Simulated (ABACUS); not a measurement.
HgSe: band-structure run (part 2 of 2)

The same run, continued: HgSe (F-43m, 2 atoms in the cell); Kohn-Sham DFT of a periodic cell, PBE, PseudoDojo NC FR 0.4 PBE standard, no spin polarisation (ABACUS 3.10.1); cutoff 1360.57 eV, 5×5×5 k-mesh, fermi-dirac of 0.05 eV. The structure derives from an entry of the Crystallography Open Database. It belongs to a series of runs on one base structure; here: spin_orbit = off (averaged projectors).

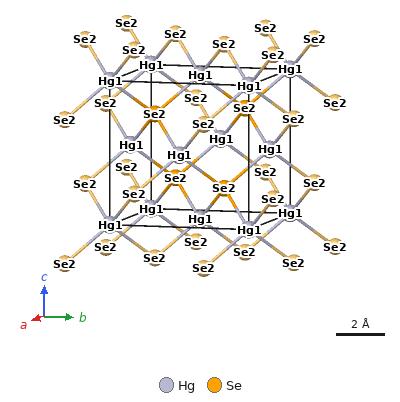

Figure 1. The structure as given in the input (ball-and-stick view of the cell 4 times as large as that of the calculation, set on its symmetry axes, seen slightly off an axis; neighbours outside the cell are drawn fainter; atoms are numbered from 1 in the order of the input). An atom can appear more than once, as a periodic image.

Log, continued
```
----------------------------------------------------------
     Energy           Rydberg                 eV
----------------------------------------------------------
 E_KohnSham     -576.1974336867      -7839.5682711169
 E_Harris       -576.3489509350      -7841.6297690382
 E_Fermi        0.6715966616         9.1375413556
----------------------------------------------------------

 LCAO ALGORITHM --------------- ION=   1  ELEC=   4--------------------------------

 Density error is 0.000410938423707
----------------------------------------------------------
     Energy           Rydberg                 eV
----------------------------------------------------------
 E_KohnSham     -576.1975518235      -7839.5698784499
 E_Harris       -576.1692643704      -7839.1850079056
 E_Fermi        0.6726346464         9.1516638633
----------------------------------------------------------

 LCAO ALGORITHM --------------- ION=   1  ELEC=   5--------------------------------

 Density error is 9.68692152894e-05
----------------------------------------------------------
     Energy           Rydberg                 eV
----------------------------------------------------------
 E_KohnSham     -576.1975524594      -7839.5698871012
 E_Harris       -576.1947832385      -7839.5322099188
 E_Fermi        0.6728943272         9.1551970012
----------------------------------------------------------

 LCAO ALGORITHM --------------- ION=   1  ELEC=   6--------------------------------

 Density error is 1.90123488271e-05
----------------------------------------------------------
     Energy           Rydberg                 eV
----------------------------------------------------------
 E_KohnSham     -576.1975524938      -7839.5698875703
 E_Harris       -576.1966521755      -7839.5576381110
 E_Fermi        0.6729313857         9.1557012079
----------------------------------------------------------

 LCAO ALGORITHM --------------- ION=   1  ELEC=   7--------------------------------

 Density error is 1.27716004064e-06
----------------------------------------------------------
     Energy           Rydberg                 eV
----------------------------------------------------------
 E_KohnSham     -576.1975524950      -7839.5698875854
 E_Harris       -576.1975503445      -7839.5698583269
 E_Fermi        0.6729557542         9.1560327595
----------------------------------------------------------

 LCAO ALGORITHM --------------- ION=   1  ELEC=   8--------------------------------

 Density error is 1.28361977928e-07
----------------------------------------------------------
     Energy           Rydberg                 eV
----------------------------------------------------------
 E_KohnSham     -576.1975524949      -7839.5698875852
 E_Harris       -576.1975427572      -7839.5697550965
 E_Fermi        0.6729561972         9.1560387868
----------------------------------------------------------

 LCAO ALGORITHM --------------- ION=   1  ELEC=   9--------------------------------

 Density error is 1.47177791184e-08
----------------------------------------------------------
     Energy           Rydberg                 eV
----------------------------------------------------------
 E_KohnSham     -576.1975524950      -7839.5698875857
 E_KS(sigma->0) -576.1974952633      -7839.5691089086
 E_Harris       -576.1975527148      -7839.5698905768
 E_band         -63.3238133768       -861.5646810138
 E_one_elec     -342.9094002436      -4665.5217410757
 E_Hartree      177.1238041489       2409.8929878606
 E_xc           -103.8661753078      -1413.1718136534
 E_Ewald        -306.5456666290      -4170.7677633630
 E_entropy(-TS) -0.0001144634        -0.0015573540
 E_descf        0.0000000000         0.0000000000
 E_exx          0.0000000000         0.0000000000
 E_Fermi        0.6729562201         9.1560390975
----------------------------------------------------------

 charge density convergence is achieved
 final etot is -7839.5698876 eV
 EFERMI = 9.1560390975 eV
The vacuum level is 12.467220547 eV

 STATE ENERGY(eV) AND OCCUPATIONS    NSPIN == 1
 1/10 kpoint (Cartesian) = 0.0000 0.0000 0.0000 (1595 pws)
       1       -104.729      0.0160000
       2       -54.1365      0.0160000
       3       -54.1365      0.0160000
       4       -54.1365      0.0160000
       5       -38.3863      0.0160000
       6       -38.3863      0.0160000
       7       -38.3863      0.0160000
       8       -38.3805      0.0160000
       9       -38.3805      0.0160000
      10       -4.32870      0.0160000
      11        1.97794      0.0160000
      12        1.97794      0.0160000
      13        1.97794      0.0160000
      14        2.73050      0.0160000
      15        2.73050      0.0160000
      16        8.41527      0.0160000
      17        9.12105      0.0106899
      18        9.12105      0.0106899
      19        9.12105      0.0106899
      20        14.5375    2.89152e-49
      21        14.5375    2.89152e-49
      22        14.5375    2.89152e-49
      23        18.9860    6.63979e-88
      24        20.6126        0.00000
      25        20.6126        0.00000
      26        23.0675        0.00000
      27        23.0675        0.00000
      28        23.0675        0.00000

 2/10 kpoint (Cartesian) = 0.14142 0.14142 0.14142 (1577 pws)
       1       -104.729       0.128000
       2       -54.1373       0.128000
       3       -54.1370       0.128000
       4       -54.1370       0.128000
       5       -38.3864       0.128000
       6       -38.3863       0.128000
       7       -38.3863       0.128000
       8       -38.3805       0.128000
       9       -38.3805       0.128000
      10       -4.17309       0.128000
      11        2.04896       0.128000
      12        2.04896       0.128000
      13        2.07712       0.128000
      14        2.73045       0.128000
      15        2.73045       0.128000
      16        6.50939       0.128000
      17        8.74540       0.127965
      18        8.74540       0.127965
      19        10.1997    1.10118e-10
      20        14.5284    2.77887e-48
      21        15.0259    1.32393e-52
      22        15.0259    1.32393e-52
      23        19.8024        0.00000
      24        19.8024        0.00000
      25        20.2725        0.00000
      26        22.9747        0.00000
      27        25.7123        0.00000
      28        25.7123        0.00000

 3/10 kpoint (Cartesian) = 0.28284 0.28284 0.28284 (1577 pws)
       1       -104.729       0.128000
       2       -54.1373       0.128000
       3       -54.1373       0.128000
       4       -54.1372       0.128000
       5       -38.3865       0.128000
       6       -38.3863       0.128000
       7       -38.3863       0.128000
       8       -38.3805       0.128000
       9       -38.3805       0.128000
      10       -3.90824       0.128000
      11        2.14044       0.128000
      12        2.14044       0.128000
      13        2.66051       0.128000
      14        2.77043       0.128000
      15        2.77043       0.128000
      16        4.29751       0.128000
      17        8.20866       0.128000
      18        8.20866       0.128000
      19        10.3728    3.45380e-12
      20        15.3895    9.20631e-56
      21        15.3895    9.20631e-56
      22        16.1159    4.51007e-62
      23        20.1807        0.00000
      24        20.6751        0.00000
      25        20.6751        0.00000
      26        23.0373        0.00000
      27        24.7505        0.00000
      28        24.7505        0.00000

 4/10 kpoint (Cartesian) = 0.0000 0.0000 0.28284 (1582 pws)
       1       -104.729      0.0960000
       2       -54.1376      0.0960000
       3       -54.1376      0.0960000
       4       -54.1369      0.0960000
       5       -38.3864      0.0960000
       6       -38.3863      0.0960000
       7       -38.3863      0.0960000
       8       -38.3805      0.0960000
       9       -38.3805      0.0960000
      10       -4.12097      0.0960000
      11        2.00064      0.0960000
      12        2.12800      0.0960000
      13        2.12800      0.0960000
      14        2.68182      0.0960000
      15        2.77276      0.0960000
      16        6.51601      0.0960000
      17        8.18835      0.0960000
      18        8.18835      0.0960000
      19        11.0915    1.48291e-18
      20        13.2464    2.84522e-37
      21        15.8474    7.27627e-60
      22        15.8474    7.27627e-60
      23        18.1645    5.44308e-80
      24        20.7008        0.00000
      25        21.3350        0.00000
      26        24.8317        0.00000
      27        24.8317        0.00000
      28        25.2283        0.00000

 5/10 kpoint (Cartesian) = 0.14142 0.14142 0.42426 (1565 pws)
       1       -104.729       0.384000
       2       -54.1377       0.384000
       3       -54.1376       0.384000
       4       -54.1371       0.384000
       5       -38.3865       0.384000
       6       -38.3863       0.384000
       7       -38.3863       0.384000
       8       -38.3805       0.384000
       9       -38.3805       0.384000
      10       -3.88944       0.384000
      11        2.13292       0.384000
      12        2.24998       0.384000
      13        2.38560       0.384000
      14        2.77035       0.384000
      15        2.80333       0.384000
      16        4.92541       0.384000
      17        7.36649       0.384000
      18        7.65025       0.384000
      19        11.6650    6.18640e-23
      20        13.7130    1.00644e-40
      21        16.0846    2.53482e-61
      22        16.5121    4.89730e-65
      23        18.9244    5.46381e-86
      24        21.1477        0.00000
      25        22.2858        0.00000
      26        23.5504        0.00000
      27        24.6501        0.00000
      28        26.6138        0.00000

 6/10 kpoint (Cartesian) = 0.84853 -0.28284 -0.28284 (1575 pws)
       1       -104.729       0.384000
       2       -54.1376       0.384000
       3       -54.1376       0.384000
       4       -54.1371       0.384000
       5       -38.3865       0.384000
       6       -38.3864       0.384000
       7       -38.3863       0.384000
       8       -38.3805       0.384000
       9       -38.3805       0.384000
      10       -3.79873       0.384000
      11        2.19053       0.384000
      12        2.24983       0.384000
      13        2.69621       0.384000
      14        2.76165       0.384000
      15        3.06332       0.384000
      16        3.95694       0.384000
      17        6.77993       0.384000
      18        7.80536       0.384000
      19        11.6741    5.16214e-23
      20        14.7818    5.24083e-50
      21        16.1185    1.28557e-61
      22        16.3336    1.73991e-63
      23        19.5623        0.00000
      24        20.4593        0.00000
      25        22.2637        0.00000
      26        23.1040        0.00000
      27        24.7822        0.00000
      28        24.8137        0.00000

[... levels at 4 further k points ...]

 correction force for each atom along direction 1 is 0.0268329
 correction force for each atom along direction 2 is 0.0194806
 correction force for each atom along direction 3 is 0.0140679
------------------------------------------------------------------------------------------
 TOTAL-FORCE (eV/Angstrom)
------------------------------------------------------------------------------------------
                       Hg1         0.0000000000         0.0000000000         0.0000000000
                       Se1         0.0000000000         0.0000000000         0.0000000000
------------------------------------------------------------------------------------------

----------------------------------------------------------------
 TOTAL-STRESS (KBAR)
----------------------------------------------------------------
        43.1565248777         0.0000000000        -0.0000000000
         0.0000000000        43.1565248777         0.0000000000
        -0.0000000000         0.0000000000        43.1565248777
----------------------------------------------------------------
 TOTAL-PRESSURE: 43.156525 KBAR

 --------------------------------------------
 !FINAL_ETOT_IS -7839.5698875856505765 eV
 --------------------------------------------
```

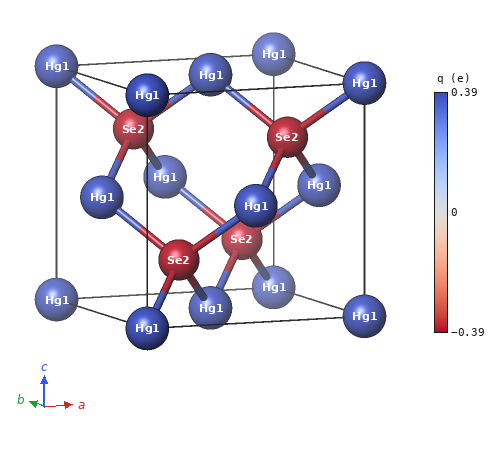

Figure 2. Mulliken charges, as the colour of each atom (ball-and-stick view of the cell 4 times as large as that of the calculation, set on its symmetry axes, seen slightly off an axis; atoms are numbered from 1 in the order of the input; Mulliken charges depend strongly on the basis). By element: Hg +0.37 and Se −0.37 e.

This output came from the following input.

Input
```
INPUT_PARAMETERS
suffix              HgSe
calculation         scf
basis_type          lcao
pseudo_dir          ./
orbital_dir         ./
symmetry            1
dft_functional      pbe
ecutwfc             100
pseudo_rcut         7
nspin               1
nbands              28
ks_solver           genelpa
smearing_method     fd
smearing_sigma      0.00367493
scf_thr             1e-07
scf_nmax            100
mixing_type         broyden
mixing_beta         0.7
cal_force           1
cal_stress          1
out_mul             1
out_chg             1
out_pot             2
out_elf             1
```

File STRU
```
ATOMIC_SPECIES
Hg 200.5920 Hg.upf
Se 78.9710 Se.upf

NUMERICAL_ORBITAL
Hg_confined-atom_7au_3s2p2d1f.orb
Se_confined-atom_7au_2s2p2d.orb

LATTICE_CONSTANT
8.1216555201

LATTICE_VECTORS
0.0000000000 0.7071067812 0.7071067812
0.7071067812 0.0000000000 0.7071067812
0.7071067812 0.7071067812 0.0000000000

ATOMIC_POSITIONS
Cartesian

Hg
0.0
1
0.0000000000 0.0000000000 0.0000000000 1 1 1

Se
0.0
1
1.0606601718 1.0606601718 1.0606601718 1 1 1
```

File KPT
```
K_POINTS
0
Gamma
5 5 5 0 0 0
```

Command:
```bash
OMP_NUM_THREADS=1 mpirun -np 4 abacus > log
```

Summary

```tsv
quantity	value
outcome	converged
space group (tolerance 0.01 Å)	F-43m (216)
electrons treated	36
free energy	−7839.5699 eV
Fermi energy	9.156 eV
gap on the k-point mesh	none (metallic)
pressure	4.32 GPa
largest force (length of the vector)	under 0.001 eV/Å
hardware	4 threads of AMD EPYC (Zen 3), 189 GiB of memory available, shared host
```

Points of doubt noted for this run: home made orbitals. Spin–orbit coupling is left out, which matters for Hg.
